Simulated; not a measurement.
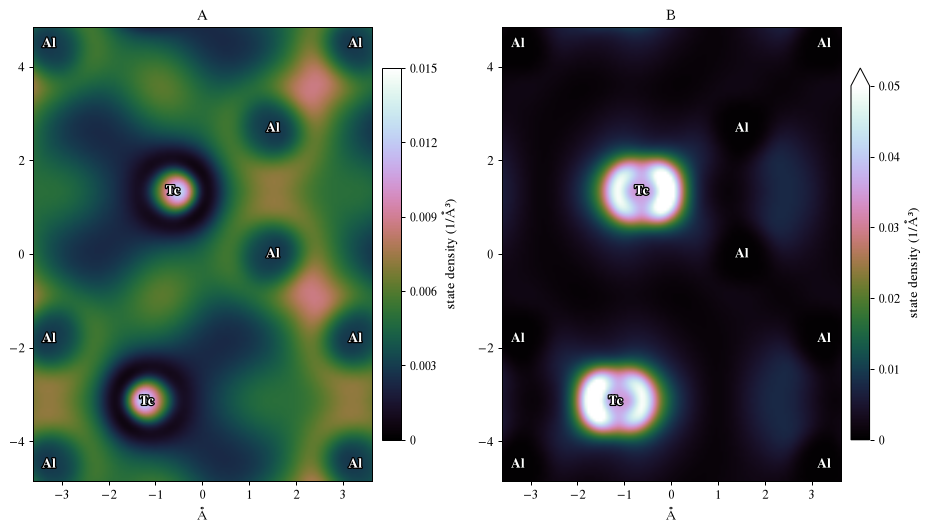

Al₆Tc: densities of the states in two energy windows, on the (100) plane of the conventional cell.

Space group Cmcm. The cell comes from a database of computed structures, not from a measurement.

Method: DFT PBEsol, scalar-relativistic, plane waves, PAW.

The plotted fields are those of the smooth pseudo-waves, so they aren't physical inside the PAW spheres.

Q: Match the panels to the energy ranges (zero at the Fermi level): −10.7 to −7.1 eV and −1.2 to 0.0 eV.

A: Panel A: −10.7 to −7.1 eV, the lower third of the occupied valence band, mainly Al 3p (55 %) and Al 3s (40 %).
Panel B: −1.2 to 0.0 eV, the filled states just under the Fermi level, mainly Al 3p (50 %), Tc 4d (35 %) and Al 3s (10 %).
The characters are Löwdin shares on a minimal set of atomic orbitals. At the bottom of an sp band the diffuse p orbitals of such a set take a share of s-like charge between the atoms, so the p share there is overstated.

Cost of the run: 33 s on 4 threads of Arm Neoverse N1, on a shared host, peak memory 1.3 GiB.
